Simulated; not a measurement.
## Single-point calculation of ZrO$_{2}$

The run: single-point calculation of ZrO$_{2}$ (Fm-3m, 3 atoms in the cell). Method and program: DFT, PBE, dispersion d3bj, plane waves, PAW, no spin polarisation.

The structure derives from an entry of the Crystallography Open Database.

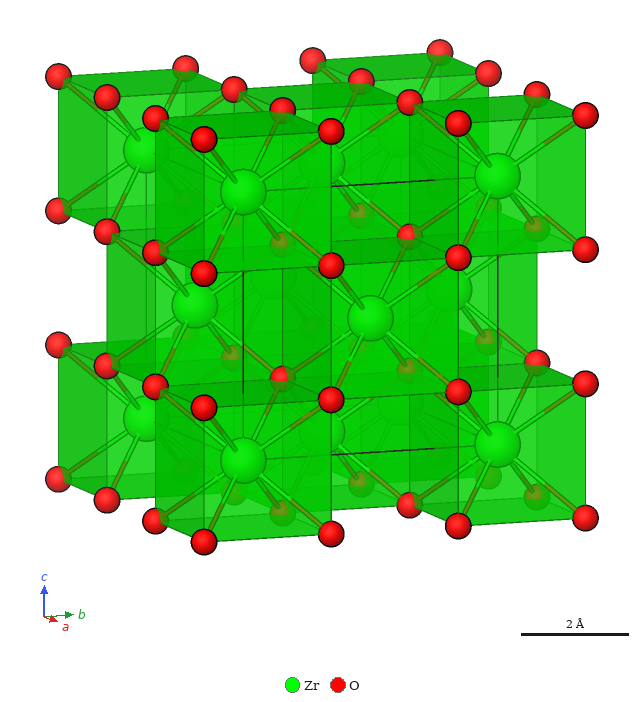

Figure 1. The structure as given in the input (polyhedral view of the cell 4 times as large as that of the calculation, set on its symmetry axes, seen slightly off an axis; polyhedra are completed across the faces of the cell). An atom can appear more than once, as a periodic image.

## Input
```yaml
crystal:
  lattice:
    - [0.0, 2.5437821795, 2.5437821795]
    - [2.5437821795, 0.0, 2.5437821795]
    - [2.5437821795, 2.5437821795, 0.0]
  atoms:
    - { symbol: Zr, position: [0.0, 0.0, 0.0] }
    - { symbol: O, position: [0.25, 0.25, 0.25] }
    - { symbol: O, position: [0.75, 0.75, 0.75] }
basis:
  ecutwfc: 420
kpoints:
  mp_grid: { grid: [8, 8, 8], shift: [0.5, 0.5, 0.5] }
hamiltonian:
  xc: pbe
  dispersion: d3bj
scf:
  occupations: { method: gaussian, width: 0.02 }
output:
  forces: true
  eigenvalues: true
  stress: true
```

Machine: 4 threads of Intel Xeon (Granite Rapids), 32 GiB of memory available, shared host.

Launched with:
```bash
dft run input.yaml --threads 4 --pin off --max-ram 10240MiB --backend cpu --events-out ev --progress --plain --runs-dir out
```

## Log
```
Warning: crystal.symmetry: narrowed to the stabiliser of the k-point mesh — unitary ops 48 → 12; excluded 36 operations that carry a point of the 8×8×8 mesh (shift [0.5, 0.5, 0.5]) off the mesh (the run samples exactly the mesh kpoints.mp_grid names, as under crystal.symmetry.detect: false, and its converged state has the mesh's symmetry, not the crystal's; ε∞, the Born charges and the force constants of a linear response (`dielectric:` by the response, `phonons.method: dfpt`) are averaged over those of the crystal's operations that the state keeps within a tolerance, where `mesh_tensors`, `unaveraged_element` or `gamma_mean_max_change_ev_ang2` stands beside them; a row that `dielectric.field_direction` solves alone is averaged likewise, with nothing beside; a Γ-centred mesh of equal divisions is mapped onto itself by every operation and keeps the whole group, as does a half-shifted one under kpoints.further_shifts: images)
Engine: dft, x86_64-unknown-linux-gnu
Pseudopotentials: kind: paw
Pseudopotential: Zr, paw, valence charge 12, recommended cutoff 420 eV (normal), Zr.paw
Pseudopotential: O, paw, valence charge 6, recommended cutoff 420 eV (normal), O.paw
Functional definition: PBE
  parameter kappa = 0.804
  parameter beta = 0.06672455060314922
  exchange = pbe_x(kappa = kappa, mu = beta*pi^2/3)
  correlation = pbe_c(beta = beta)
Crystal: 3 atoms, lattice volume = 32.921 Å³
Basis set: ecut = 420 eV, 645 PW (Γ), exchange–correlation on 50×50×50 points (8 copies of the dense FFT grid, shifted against one another)
Bands: 16, of which v1, the nominal top of the filled ones, is band 12 counted from 1 (11 counted from 0)
Symmetry: 12 space group operations
k-points: 60 of 512
Non-local potential: Zr, projectors of the file, l = 0: 3, l = 1: 2, l = 2: 2, l = 3: 2
Non-local potential: O, projectors of the file, l = 0: 2, l = 1: 2, l = 2: 1
PAW form: soft (Blöchl's): semilocal exchange-correlation on the pseudo side does not see the compensation charge
PAW one-centre angular grid: Zr, 590 points (default); XC on 64 Gauss nodes
PAW one-centre angular grid: O, 110 points (default); XC on 64 Gauss nodes
Initial density: superposition of atomic densities (neutral atoms: chi_scale 0, normalization atom), corrected by the library's trained network
Initial wavefunctions: pseudopotential atomic-orbital guess
Functional: x = pbe(κ = 0.804, μ = 0.2195149727645171), c = pbe(β = 0.06672455060314922)
SCF iter   1: F=—  HF=-5324.615878 eV  |F-HF|=—  |Δ(HF+E_count)|=         —  Δρ=2.21e-3  dr2=1.08e-3  ethr=1.77e-3  ⟨swp⟩=6.0  Hψ=4523  notcnv=0
preconditioner: auto → none  [insulator: Δε(μ)=3.571 eV  Ē_g=17.274 eV  σ=0.020 eV  W_gap=1.00  n_scr=14 (ndim 8)  ℏωp=30.4 eV  f_vac=0.022  D(μ)=0.00/eV (n_scr^D=0)  ε∞_Penn≈4.1]
SCF iter   2: F=—  HF=-5324.615750 eV  |F-HF|=—  |Δ(HF+E_count)|=   1.28e-4  Δρ=1.51e-3  dr2=5.82e-4  ethr=4.49e-6  ⟨swp⟩=2.0  Hψ=2397  notcnv=0
SCF iter   3: F=—  HF=-5324.615639 eV  |F-HF|=—  |Δ(HF+E_count)|=   1.12e-4  Δρ=5.86e-4  dr2=1.76e-5  ethr=2.43e-6  ⟨swp⟩=2.0  Hψ=1368  notcnv=0
SCF iter   4: F=—  HF=-5324.615806 eV  |F-HF|=—  |Δ(HF+E_count)|=   1.67e-4  Δρ=1.66e-4  dr2=1.56e-6  ethr=7.34e-8  ⟨swp⟩=2.0  Hψ=1543  notcnv=0
iter 5 did not close the SCF: its close was put off for the readings that it lacked (scf_convergence_deferred on its scf_iter line)
SCF iter   5: F=-5324.615813 eV  HF=-5324.615813 eV  |F-HF|=4.37e-8  |Δ(HF+E_count)|=   7.39e-6  Δρ=1.42e-5  dr2=2.26e-8  ethr=6.50e-9  ⟨swp⟩=2.0  Hψ=1679  notcnv=0
SCF iter   6: F=-5324.615813 eV  HF=-5324.615813 eV  |F-HF|=1.10e-9  |Δ(HF+E_count)|=   5.39e-8  Δρ=2.79e-6  dr2=1.73e-9  ethr=9.42e-11  ⟨swp⟩=2.0  Hψ=3476  notcnv=0
SCF 1 converged in 6 iterations: F = -5324.615813 eV  dr2 = 1.73e-9
  greatest PAW one-centre occupation: 0.995 electrons in one spin orbital (limit 2), on the Zr atom at site 0 (counted from 0), in its partial waves of l = 0
SCF converged after 6 iterations
Free energy (F): -5324.615813 eV
Harris-Foulkes:  -5324.615813 eV  (|F-HF|=1.10e-9)
Internal energy: -5324.615813 eV  (E = F + TS)
E sigma→0 (E₀):  -5324.615813 eV
Fermi energy:    13.851367 eV
--- Per-component energies (eV) ---
  E_band       = -60.275784
  E_kinetic    = 688.127908
  E_local      = -1138.916638  (includes V_loc(G=0)·N_el)
  E_nonlocal   = 171.155944
  E_hartree    = 376.222060
  E_xc         = -312.166013
  E_vxc        = -383.120636  (∫ρ·V_xc dr)
  E_paw        = -3268.862652  (= ΣΔE_a)
  E_vpaw       = -149.970428  (= ΣTr[D̂ρ^β])
  E_aug_tail   = 0.005025  (compensation charges beyond the density's cutoff)
  E_ewald      = -1839.379003
  E_disp       = -0.802443  (pairwise vdW)
  E_smearing   = -0.000000  (= −TS)
  E_closure    = 0.000000  (closes the sum)
  Σ components = -5324.615813   (vs F -5324.615813, Δ=0.00e0)
--- Forces (eV/Å), atoms counted from 1 ---
  atom   1  Zr    -0.00000000     0.00000000     0.00000000
  atom   2  O      0.00001698     0.00001698     0.00001698
  atom   3  O     -0.00001698    -0.00001698    -0.00001698
  max |Σ_I F_I| component: 5.79e-19 eV/Å
--- Stress (GPa, compression-positive) ---
       -0.000767      -0.000429      -0.000429
       -0.000429      -0.000767      -0.000429
       -0.000429      -0.000429      -0.000767
  P = ⅓ Tr σ = -0.0008 GPa (-0.008 kbar)
--- Band table (eV; the first three rows and the last of 60) ---
  k-point 0: bands = ["-35.8966", "-13.7477", "-13.7207", "-13.7207", "-5.9714", "-3.5055", "6.9756", "6.9756", "7.0464", "11.5424", "11.5646", "11.5646", "15.6212", "15.6212", "18.9098", "21.3967"]
  k-point 1: bands = ["-35.8877", "-13.8811", "-13.7479", "-13.7289", "-5.6938", "-3.6987", "7.1379", "7.1912", "7.5986", "10.9268", "11.0441", "11.6105", "15.8338", "16.0476", "19.3912", "20.8670"]
  k-point 2: bands = ["-35.8705", "-14.1294", "-13.7822", "-13.7535", "-5.2292", "-3.9550", "7.4730", "7.6136", "8.6317", "10.1928", "10.5088", "11.2430", "16.1430", "16.4236", "18.8923", "20.5356"]
  k-point 59: bands = ["-35.8482", "-14.3696", "-13.8727", "-13.7989", "-4.9132", "-3.9098", "7.7379", "8.1782", "9.1446", "10.1292", "10.3024", "10.9499", "16.1709", "16.4025", "18.2841", "20.0840"]
```

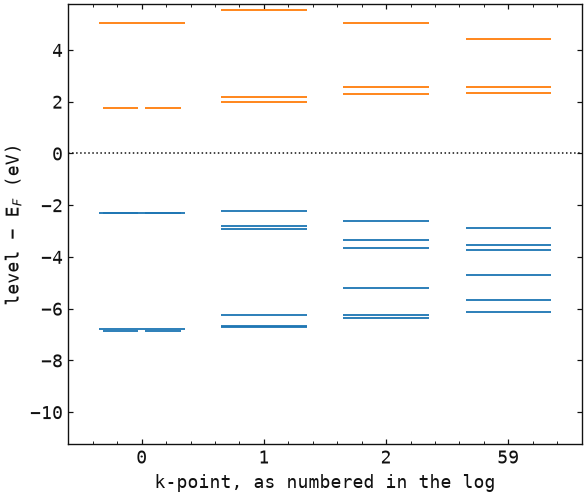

Figure 2. Kohn–Sham levels near the Fermi level (dotted) at the few k-points that the log prints; levels within 0.02 eV of each other stand side by side. Among these points the highest filled and lowest empty levels are 4.01 eV apart; the gap on the full mesh, 3.54 eV, has an edge at a point that isn't printed.

## Key numbers

- outcome: converged
- space group (tolerance 0.01 Å): Fm-3m (225)
- electrons treated: 24
- free energy: −5324.6158 eV
- Fermi energy: 13.851 eV
- gap on the k-point mesh: 3.54 eV
- pressure: 0.00 GPa
- largest force (length of the vector): under 0.001 eV/Å
- peak memory: 0.36 GiB

## Notes

Settings chosen away from the usual ones: kpoints.mp_grid.shift set to [0.5, 0.5, 0.5]. Warnings of the run: the k-point mesh lowers the symmetry that the run can use.
